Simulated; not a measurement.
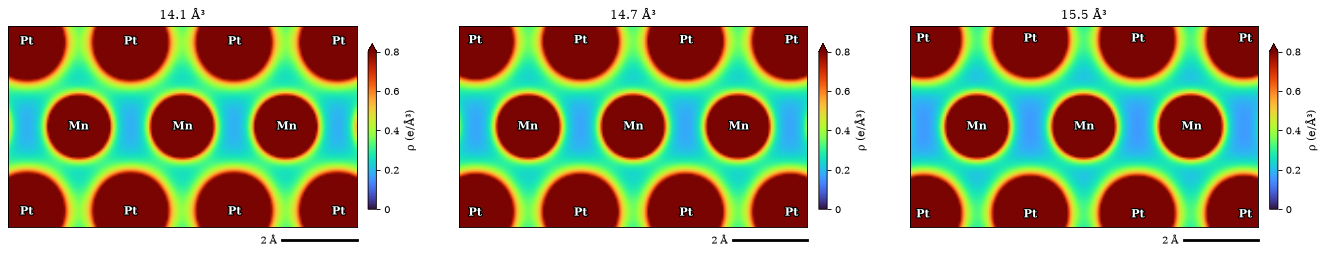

MnPt. The valence electron density of cells scaled evenly to different volumes (given per atom above each panel), on the (011̄) plane of each (indices in the axes of the cell below), at one length scale and on one colour scale.

Spin-polarised.

Method: Kohn-Sham DFT of a periodic cell, r2SCAN, built-in PAW.

The density is the valence pseudo-density of a PAW calculation; it isn't the true density close to the nuclei.

The largest cell:

```
CELL_PARAMETERS angstrom
2.88550 0.00000 0.00000
0.00000 2.88550 0.00000
0.00000 0.00000 3.73178
ATOMIC_POSITIONS crystal
Pt 0.50000 0.50000 0.50000
Mn 0.00000 0.00000 0.00000
```

| volume (Å³/atom) | Mn–Pt contact in the plane (Å) | ρ at its midpoint (e/Å³) | pressure (GPa) | largest moment (μB) | 
| --- | --- | --- | --- | --- |
| 14.07 | 2.675 | 0.352 | 13.6 | 3.98 | 
| 14.66 | 2.712 | 0.330 | 4.4 | 4.04 | 
| 14.95 | 2.730 | ? | ? | ? | 
| 15.54 | 2.765 | 0.300 | −5.9 | 4.12 | 

Q: Estimate the missing row, and compare with the calculation.

A: Over the known rows ln ρ falls by 1.78 per Å of Mn–Pt distance (a least-squares line), which gives 0.319 e/Å³ at 2.730 Å; the calculation gives 0.320 e/Å³. For the pressure, a straight line in volume between the neighbouring rows gives 1.0 GPa; the calculation gives 0.5, lower because pressure rises ever faster on compression. For the largest moment, a straight line in volume between the neighbouring rows gives 4.07 μB; the calculation gives 4.07.

Time and hardware: 4 timed runs behind this (r2SCAN single point; inputs of 2 atoms) needed 13 to 17 s of wall time each, on 2 threads of AMD EPYC (Zen 3). Launch command: `dft run input.yaml --threads 2 --pin off --max-ram 5632MiB --backend cpu --events-out ev --progress --plain --runs-dir out`. The hosts were shared, and the program was a development build.
